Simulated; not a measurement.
## Run report: Mg4H2O5, geometry relaxation (part 3 of 3)

Mg4H2O5 (slab, 11 atoms in the cell); DFT PBE, scalar-relativistic, plane waves, PAW, no spin polarisation; cutoff 420 eV, 9×9×1 k-mesh, Gaussian smearing of 0.05 eV. The structure derives from an entry of the Crystallography Open Database. The input holds or restrains some coordinates.

Geometry of the input (Å; fractional positions):
```
3.0078  0.0000  0.0000
0.0000  3.0078  0.0000
0.0000  0.0000  25.7606
Mg 0.5000  0.5000  0.3300
O  0.0000  0.0000  0.3300
Mg 0.0000  0.0000  0.4125
O  0.5000  0.5000  0.4125
Mg 0.5000  0.5000  0.4953
O  0.0000  0.0000  0.4949
Mg 0.0000  0.0000  0.5767
O  0.5000  0.5000  0.5786
O  0.2500  0.7500  0.6570
H  0.3158  1.0362  0.6718
H  -0.0326  0.6701  0.6718
```

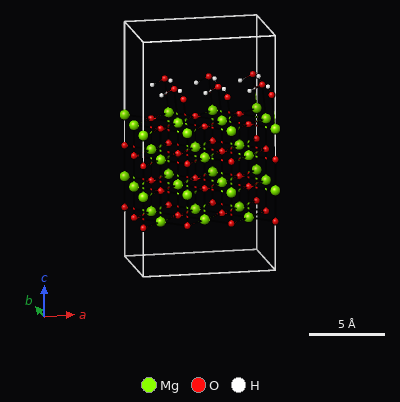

*The geometry at step 11 of the log (ball-and-stick view of the 3 × 2 repeat of the cell, with the vacuum cut short, seen slightly off an axis).*

**Trajectory as extended XYZ, continued**
```
11
Lattice="3.0078 0.0000 0.0000 0.0000 3.0078 0.0000 0.0000 0.0000 25.7606" Properties=species:S:1:pos:R:3:forces:R:3 step=2 energy=-10574.74547
Mg    1.5039    1.5039    8.5000    0.0016  -0.0017   0.4383
O     0.0000    0.0000    8.5000    0.0026  -0.0026  -0.4381
Mg    0.0000    0.0000   10.6269    0.0474  -0.0482  -0.0810
O     1.5039    1.5039   10.6269    0.0599  -0.0610  -0.0958
Mg    1.5330    1.4743   12.7318    0.0577  -0.0584   0.0169
O     0.0290   -0.0295   12.7313    0.0765  -0.0774  -0.0768
Mg    0.0851   -0.0865   14.8226    0.0378  -0.0358  -0.4027
O     1.5961    1.4101   14.8392    0.1849  -0.1823  -0.0967
O     0.6830    2.3238   17.0947   -0.1617   0.0795   0.7818
H     0.8686    3.2238   17.4203   -0.0461   0.3096  -0.0016
H    -0.2177    2.1156   17.4096   -0.2605   0.0781  -0.0443
11
Lattice="3.0078 0.0000 0.0000 0.0000 3.0078 0.0000 0.0000 0.0000 25.7606" Properties=species:S:1:pos:R:3:forces:R:3 step=3 energy=-10574.92704
Mg    1.5039    1.5039    8.5000    0.0032  -0.0032   0.4381
O     0.0000    0.0000    8.5000    0.0050  -0.0050  -0.4376
Mg    0.0000    0.0000   10.6269    0.0916  -0.0912  -0.1402
O     1.5039    1.5039   10.6269    0.1165  -0.1161  -0.1297
Mg    1.5607    1.4473   12.7239    0.0532  -0.0530  -0.0365
O     0.0573   -0.0571   12.7192    0.0629  -0.0625  -0.0157
Mg    0.1349   -0.1343   14.8014    0.0135  -0.0098  -0.2026
O     1.6488    1.3594   14.8222   -0.0181   0.0222   0.2105
O     0.6176    2.3863   17.2636   -1.0440   0.8484   0.6228
H     0.7448    3.3599   17.4381   -0.0700  -0.6387  -0.1413
H    -0.3620    2.2435   17.4170    0.7869   0.1082  -0.1679
11
Lattice="3.0078 0.0000 0.0000 0.0000 3.0078 0.0000 0.0000 0.0000 25.7606" Properties=species:S:1:pos:R:3:forces:R:3 step=4 energy=-10575.03861
Mg    1.5039    1.5039    8.5000    0.0028  -0.0027   0.4378
O     0.0000    0.0000    8.5000    0.0044  -0.0043  -0.4376
Mg    0.0000    0.0000   10.6269    0.0782  -0.0778  -0.1124
O     1.5039    1.5039   10.6269    0.1000  -0.0994  -0.0880
Mg    1.5531    1.4550   12.7330    0.0286  -0.0284   0.0013
O     0.0505   -0.0501   12.7261    0.0179  -0.0178  -0.0145
Mg    0.1036   -0.1029   14.8092    0.0324  -0.0280   0.0149
O     1.6144    1.3938   14.8528    0.0071  -0.0022   0.0262
O     0.4799    2.5182   17.3239   -0.3529   0.2991   0.2567
H     0.6145    3.4815   17.4623   -0.0584  -0.0997  -0.0339
H    -0.4873    2.3765   17.4349    0.1415   0.0596  -0.0505
11
Lattice="3.0078 0.0000 0.0000 0.0000 3.0078 0.0000 0.0000 0.0000 25.7606" Properties=species:S:1:pos:R:3:forces:R:3 step=5 energy=-10575.10877
Mg    1.5039    1.5039    8.5000    0.0029  -0.0028   0.4375
O     0.0000    0.0000    8.5000    0.0046  -0.0044  -0.4375
Mg    0.0000    0.0000   10.6269    0.0826  -0.0797  -0.0757
O     1.5039    1.5039   10.6269    0.1051  -0.1013  -0.0494
Mg    1.5567    1.4530   12.7422    0.0110  -0.0100   0.0214
O     0.0541   -0.0522   12.7359   -0.0059   0.0068  -0.0203
Mg    0.1016   -0.0974   14.8272    0.0236  -0.0187   0.0744
O     1.6098    1.4019   14.8752   -0.0139   0.0173   0.0022
O     0.3492    2.6447   17.3921   -0.0420   0.0192   0.0211
H     0.4746    3.6096   17.4771   -0.0539   0.1032   0.0292
H    -0.6160    2.4969   17.4334   -0.1126   0.0693  -0.0027
11
Lattice="3.0078 0.0000 0.0000 0.0000 3.0078 0.0000 0.0000 0.0000 25.7606" Properties=species:S:1:pos:R:3:forces:R:3 step=6 energy=-10575.15683
Mg    1.5039    1.5039    8.5000    0.0027  -0.0025   0.4372
O     0.0000    0.0000    8.5000    0.0042  -0.0039  -0.4375
Mg    0.0000    0.0000   10.6269    0.0758  -0.0696  -0.0361
O     1.5039    1.5039   10.6269    0.0961  -0.0882  -0.0029
Mg    1.5533    1.4586   12.7539   -0.0018   0.0033   0.0165
O     0.0503   -0.0462   12.7467   -0.0180   0.0189  -0.0062
Mg    0.0900   -0.0814   14.8494    0.0144  -0.0068   0.0813
O     1.5950    1.4211   14.8994   -0.0143   0.0150  -0.0319
O     0.2096    2.7632   17.4061    0.0207  -0.0500  -0.0155
H     0.3454    3.7250   17.5038   -0.0855   0.1309   0.0243
H    -0.7585    2.6288   17.4114   -0.0943   0.0529  -0.0291
11
Lattice="3.0078 0.0000 0.0000 0.0000 3.0078 0.0000 0.0000 0.0000 25.7606" Properties=species:S:1:pos:R:3:forces:R:3 step=7 energy=-10575.19300
Mg    1.5039    1.5039    8.5000    0.0022  -0.0018   0.4371
O     0.0000    0.0000    8.5000    0.0035  -0.0028  -0.4376
Mg    0.0000    0.0000   10.6269    0.0625  -0.0505  -0.0016
O     1.5039    1.5039   10.6269    0.0787  -0.0636   0.0324
Mg    1.5453    1.4704   12.7631   -0.0041   0.0070   0.0075
O     0.0415   -0.0336   12.7562   -0.0121   0.0142  -0.0007
Mg    0.0767   -0.0602   14.8696    0.0134   0.0164   0.0249
O     1.5785    1.4450   14.9155   -0.0084   0.0249  -0.0173
O     0.0858    2.8726   17.3946   -0.0916  -0.0308  -0.0296
H     0.1883    3.8362   17.5307   -0.0741  -0.0149   0.0275
H    -0.8809    2.7167   17.3262    0.0302   0.1018  -0.0425
11
Lattice="3.0078 0.0000 0.0000 0.0000 3.0078 0.0000 0.0000 0.0000 25.7606" Properties=species:S:1:pos:R:3:forces:R:3 step=8 energy=-10575.21965
Mg    1.5039    1.5039    8.5000    0.0019  -0.0009   0.4371
O     0.0000    0.0000    8.5000    0.0029  -0.0014  -0.4377
Mg    0.0000    0.0000   10.6269    0.0523  -0.0247   0.0138
O     1.5039    1.5039   10.6269    0.0656  -0.0308   0.0475
Mg    1.5389    1.4872   12.7672   -0.0038   0.0082  -0.0015
O     0.0345   -0.0162   12.7603   -0.0047   0.0073   0.0025
Mg    0.0680   -0.0301   14.8783    0.0034   0.0198  -0.0160
O     1.5673    1.4776   14.9215   -0.0222   0.0067  -0.0109
O    -0.0433    2.9168   17.3698   -0.2277   0.0148  -0.0482
H     0.0702    3.8702   17.5715   -0.1470  -0.0894   0.0127
H    -1.0089    2.7941   17.2004    0.2807   0.0900   0.0008
11
Lattice="3.0078 0.0000 0.0000 0.0000 3.0078 0.0000 0.0000 0.0000 25.7606" Properties=species:S:1:pos:R:3:forces:R:3 step=9 energy=-10575.23722
Mg    1.5039    1.5039    8.5000    0.0013   0.0001   0.4372
O     0.0000    0.0000    8.5000    0.0020   0.0002  -0.4377
Mg    0.0000    0.0000   10.6269    0.0359   0.0025   0.0120
O     1.5039    1.5039   10.6269    0.0448   0.0036   0.0448
Mg    1.5281    1.5050   12.7663   -0.0054   0.0095  -0.0039
O     0.0234    0.0020   12.7593   -0.0038   0.0034  -0.0008
Mg    0.0490    0.0029   14.8754    0.0048   0.0318  -0.0042
O     1.5446    1.5116   14.9193   -0.0113   0.0109  -0.0307
O    -0.1606    2.9542   17.3328   -0.3084   0.1216  -0.0077
H    -0.1128    3.8953   17.6267   -0.1278  -0.3513  -0.1311
H    -1.1044    2.8020   17.0641    0.3694   0.1679   0.1223
11
Lattice="3.0078 0.0000 0.0000 0.0000 3.0078 0.0000 0.0000 0.0000 25.7606" Properties=species:S:1:pos:R:3:forces:R:3 step=10 energy=-10575.24569
Mg    1.5039    1.5039    8.5000    0.0005   0.0007   0.4372
O     0.0000    0.0000    8.5000    0.0008   0.0010  -0.4376
Mg    0.0000    0.0000   10.6269    0.0146   0.0180   0.0007
O     1.5039    1.5039   10.6269    0.0180   0.0231   0.0301
Mg    1.5141    1.5154   12.7621   -0.0093   0.0052  -0.0025
O     0.0094    0.0123   12.7557   -0.0083  -0.0012  -0.0014
Mg    0.0212    0.0204   14.8690   -0.0306   0.0119  -0.0072
O     1.5157    1.5300   14.9104   -0.0447  -0.0273  -0.0221
O    -0.3207    2.9008   17.3140   -0.2071   0.0332  -0.0908
H    -0.2733    3.8318   17.6222   -0.1011  -0.1172  -0.0331
H    -1.2506    2.7779   16.9911    0.3688   0.0525   0.1269
11
Lattice="3.0078 0.0000 0.0000 0.0000 3.0078 0.0000 0.0000 0.0000 25.7606" Properties=species:S:1:pos:R:3:forces:R:3 step=11 energy=-10575.25779
Mg    1.5039    1.5039    8.5000    0.0001   0.0007   0.4372
O     0.0000    0.0000    8.5000    0.0002   0.0010  -0.4376
Mg    0.0000    0.0000   10.6269    0.0040   0.0184  -0.0073
O     1.5039    1.5039   10.6269    0.0045   0.0230   0.0224
Mg    1.5070    1.5162   12.7599   -0.0080  -0.0059  -0.0130
O     0.0022    0.0120   12.7533   -0.0036  -0.0038  -0.0172
Mg    0.0079    0.0182   14.8601    0.0182   0.0195   0.0355
O     1.5031    1.5243   14.9029   -0.0181  -0.0059  -0.0216
O    -0.3082    2.7932   17.2674    0.0556  -0.1207  -0.0265
H    -0.3552    3.6997   17.6244   -0.0179   0.0943   0.0420
H    -1.2094    2.5980   16.9229   -0.0344  -0.0186  -0.0138
11
Lattice="3.0078 0.0000 0.0000 0.0000 3.0078 0.0000 0.0000 0.0000 25.7606" Properties=species:S:1:pos:R:3:forces:R:3 step=12 energy=-10575.26456
Mg    1.5039    1.5039    8.5000   -0.0001   0.0006   0.4373
O     0.0000    0.0000    8.5000   -0.0002   0.0009  -0.4376
Mg    0.0000    0.0000   10.6269   -0.0029   0.0160  -0.0226
O     1.5039    1.5039   10.6269   -0.0040   0.0197   0.0079
Mg    1.5023    1.5148   12.7560   -0.0004  -0.0083  -0.0062
O    -0.0022    0.0101   12.7488    0.0005  -0.0020   0.0244
Mg    0.0035    0.0168   14.8605    0.0194   0.0115   0.0260
O     1.4962    1.5196   14.8990   -0.0074  -0.0165  -0.0096
O    -0.3157    2.6606   17.2362    0.0096   0.2110   0.1664
H    -0.4382    3.5430   17.6487    0.0316  -0.2051  -0.1028
H    -1.1959    2.4115   16.8672   -0.0460  -0.0273  -0.0832
11
Lattice="3.0078 0.0000 0.0000 0.0000 3.0078 0.0000 0.0000 0.0000 25.7606" Properties=species:S:1:pos:R:3:forces:R:3 step=13 energy=-10575.27047
Mg    1.5039    1.5039    8.5000   -0.0002   0.0002   0.4373
O     0.0000    0.0000    8.5000   -0.0004   0.0003  -0.4375
Mg    0.0000    0.0000   10.6269   -0.0063   0.0053  -0.0125
O     1.5039    1.5039   10.6269   -0.0080   0.0062   0.0086
Mg    1.4998    1.5078   12.7562    0.0060  -0.0063   0.0057
O    -0.0043    0.0030   12.7514    0.0026  -0.0010   0.0053
Mg    0.0035    0.0065   14.8658    0.0141   0.0040   0.0466
O     1.4925    1.5042   14.8976   -0.0035  -0.0061   0.0044
O    -0.3443    2.5406   17.2152   -0.2124   0.3870   0.1445
H    -0.5534    3.3995   17.6530    0.0984  -0.4259  -0.2007
H    -1.1850    2.2426   16.7749    0.1096   0.0365  -0.0015
11
Lattice="3.0078 0.0000 0.0000 0.0000 3.0078 0.0000 0.0000 0.0000 25.7606" Properties=species:S:1:pos:R:3:forces:R:3 step=14 energy=-10575.27664
Mg    1.5039    1.5039    8.5000   -0.0002  -0.0001   0.4372
O     0.0000    0.0000    8.5000   -0.0004  -0.0001  -0.4375
Mg    0.0000    0.0000   10.6269   -0.0069  -0.0016  -0.0052
O     1.5039    1.5039   10.6269   -0.0087  -0.0022   0.0152
Mg    1.4994    1.5032   12.7580    0.0063  -0.0009  -0.0029
O    -0.0046   -0.0013   12.7536   -0.0002   0.0011   0.0140
Mg    0.0043    0.0018   14.8729    0.0151   0.0012   0.0210
O     1.4894    1.4958   14.8984   -0.0063  -0.0134  -0.0112
O    -0.3651    2.4757   17.1719   -0.2244   0.3592   0.1164
H    -0.6239    3.3087   17.6273    0.0986  -0.3546  -0.1709
H    -1.1781    2.1551   16.6871    0.1275   0.0125   0.0239
11
Lattice="3.0078 0.0000 0.0000 0.0000 3.0078 0.0000 0.0000 0.0000 25.7606" Properties=species:S:1:pos:R:3:forces:R:3 step=15 energy=-10575.28047
Mg    1.5039    1.5039    8.5000    0.0000  -0.0001   0.4372
O     0.0000    0.0000    8.5000    0.0000  -0.0001  -0.4374
Mg    0.0000    0.0000   10.6269    0.0010  -0.0017  -0.0050
O     1.5039    1.5039   10.6269    0.0010  -0.0023   0.0020
Mg    1.5048    1.5029   12.7545    0.0038   0.0033   0.0084
O     0.0004   -0.0012   12.7531   -0.0020  -0.0018  -0.0116
Mg    0.0162    0.0056   14.8723   -0.0158  -0.0077   0.0454
O     1.4962    1.4936   14.8882   -0.0367  -0.0270   0.0149
O    -0.4082    2.4761   17.1185   -0.3056   0.1930  -0.0078
H    -0.7827    3.2657   17.5662    0.1178  -0.3673  -0.1308
H    -1.1605    2.0558   16.5913    0.2370   0.2122   0.0847
11
Lattice="3.0078 0.0000 0.0000 0.0000 3.0078 0.0000 0.0000 0.0000 25.7606" Properties=species:S:1:pos:R:3:forces:R:3 step=16 energy=-10575.28110
Mg    1.5039    1.5039    8.5000   -0.0001   0.0002   0.4373
O     0.0000    0.0000    8.5000   -0.0002   0.0003  -0.4375
Mg    0.0000    0.0000   10.6269   -0.0024   0.0053  -0.0056
O     1.5039    1.5039   10.6269   -0.0036   0.0065  -0.0009
Mg    1.5029    1.5075   12.7537    0.0006   0.0052  -0.0079
O    -0.0022    0.0034   12.7528   -0.0004  -0.0019  -0.0037
Mg    0.0124    0.0173   14.8746    0.0223   0.0175  -0.0322
O     1.4877    1.4993   14.8816    0.0300   0.0273   0.0672
O    -0.3866    2.4716   17.0843   -0.3463   0.3053   0.1558
H    -0.7988    3.1992   17.6031    0.1897  -0.3684  -0.3555
H    -1.1220    2.0635   16.5203    0.1098   0.0037   0.1836
11
Lattice="3.0078 0.0000 0.0000 0.0000 3.0078 0.0000 0.0000 0.0000 25.7606" Properties=species:S:1:pos:R:3:forces:R:3 step=17 energy=-10575.28781
Mg    1.5039    1.5039    8.5000    0.0000   0.0001   0.4370
O     0.0000    0.0000    8.5000    0.0000   0.0002  -0.4376
Mg    0.0000    0.0000   10.6269    0.0010   0.0034  -0.0017
O     1.5039    1.5039   10.6269    0.0007   0.0039   0.0100
Mg    1.5051    1.5065   12.7564    0.0007   0.0003   0.0009
O     0.0001    0.0019   12.7543    0.0003  -0.0027   0.0107
Mg    0.0161    0.0136   14.8785    0.0135   0.0073   0.0039
O     1.4936    1.4962   14.8921   -0.0032  -0.0021  -0.0164
O    -0.3927    2.4797   17.0890   -0.0863   0.1148   0.0813
H    -0.8177    3.2093   17.5792    0.0605  -0.1521  -0.1122
H    -1.1163    2.0410   16.5432    0.0136   0.0263   0.0231
11
Lattice="3.0078 0.0000 0.0000 0.0000 3.0078 0.0000 0.0000 0.0000 25.7606" Properties=species:S:1:pos:R:3:forces:R:3 step=18 energy=-10575.28761 accepted=F
Mg    1.5039    1.5039    8.5000    0.0001   0.0002   0.4371
O     0.0000    0.0000    8.5000    0.0001   0.0002  -0.4374
Mg    0.0000    0.0000   10.6269    0.0022   0.0047   0.0010
O     1.5039    1.5039   10.6269    0.0021   0.0056   0.0069
Mg    1.5060    1.5073   12.7557   -0.0003   0.0018   0.0035
O     0.0007    0.0027   12.7549    0.0012  -0.0012   0.0072
Mg    0.0185    0.0175   14.8817    0.0075  -0.0018  -0.0591
O     1.4945    1.4980   14.8889   -0.0004   0.0007   0.0402
O    -0.3887    2.4820   17.0828   -0.1949   0.0632   0.0283
H    -0.8453    3.1938   17.5666    0.0920  -0.0466  -0.0140
H    -1.1089    2.0343   16.5367    0.0907  -0.0266  -0.0137
11
Lattice="3.0078 0.0000 0.0000 0.0000 3.0078 0.0000 0.0000 0.0000 25.7606" Properties=species:S:1:pos:R:3:forces:R:3 step=19 energy=-10575.28849
Mg    1.5039    1.5039    8.5000    0.0001   0.0001   0.4372
O     0.0000    0.0000    8.5000    0.0001   0.0002  -0.4375
Mg    0.0000    0.0000   10.6269    0.0023   0.0031  -0.0001
O     1.5039    1.5039   10.6269    0.0024   0.0034   0.0079
Mg    1.5059    1.5063   12.7560    0.0008   0.0003  -0.0024
O     0.0009    0.0016   12.7546   -0.0004  -0.0013  -0.0082
Mg    0.0181    0.0140   14.8758    0.0058   0.0025   0.0127
O     1.4948    1.4959   14.8885   -0.0029  -0.0003   0.0012
O    -0.3961    2.4776   17.0891   -0.0130  -0.0108  -0.0227
H    -0.8301    3.2001   17.5733   -0.0082   0.0075   0.0071
H    -1.1150    2.0378   16.5393    0.0129  -0.0045   0.0049
11
Lattice="3.0078 0.0000 0.0000 0.0000 3.0078 0.0000 0.0000 0.0000 25.7606" Properties=species:S:1:pos:R:3:forces:R:3 step=20 energy=-10575.28875
Mg    1.5039    1.5039    8.5000    0.0001   0.0001   0.4372
O     0.0000    0.0000    8.5000    0.0001   0.0001  -0.4375
Mg    0.0000    0.0000   10.6269    0.0019   0.0021  -0.0048
O     1.5039    1.5039   10.6269    0.0018   0.0022   0.0025
Mg    1.5057    1.5057   12.7545    0.0002   0.0003   0.0011
O     0.0006    0.0009   12.7532   -0.0006  -0.0011   0.0033
Mg    0.0179    0.0136   14.8760    0.0027   0.0005  -0.0011
O     1.4936    1.4942   14.8869   -0.0028  -0.0014   0.0027
O    -0.4015    2.4758   17.0815   -0.0146   0.0027  -0.0003
H    -0.8515    3.1878   17.5668    0.0026  -0.0004   0.0048
H    -1.1122    2.0250   16.5288    0.0087  -0.0047  -0.0078
```

**Summary**

| quantity | value |
| --- | --- |
| outcome | converged under the restraints of the input |
| electrons treated | 72 |
| free energy | −10575.2888 eV |
| vacuum level above the Fermi level, top face | 3.50 eV |
| vacuum level above the Fermi level, bottom face | 3.19 eV |
| Fermi energy | 1.393 eV |
| gap on the k-point mesh | 3.36 eV |
| final volume | 233.06 Å³ |
| vacuum level above the Fermi level (upper face) | 3.50 eV |
| largest force (length of the vector) at the end, held atoms and coordinates included | 0.437 eV/Å |
| hardware | 4 threads of Intel Xeon (Sapphire Rapids), 64 GiB of memory available, shared host |
| wall time | 5.1 min (CPU time 16 min) |
| peak memory | 0.77 GiB |

**Notes**

Warnings of the run: the exchange-correlation potential is rough where the density is thin.
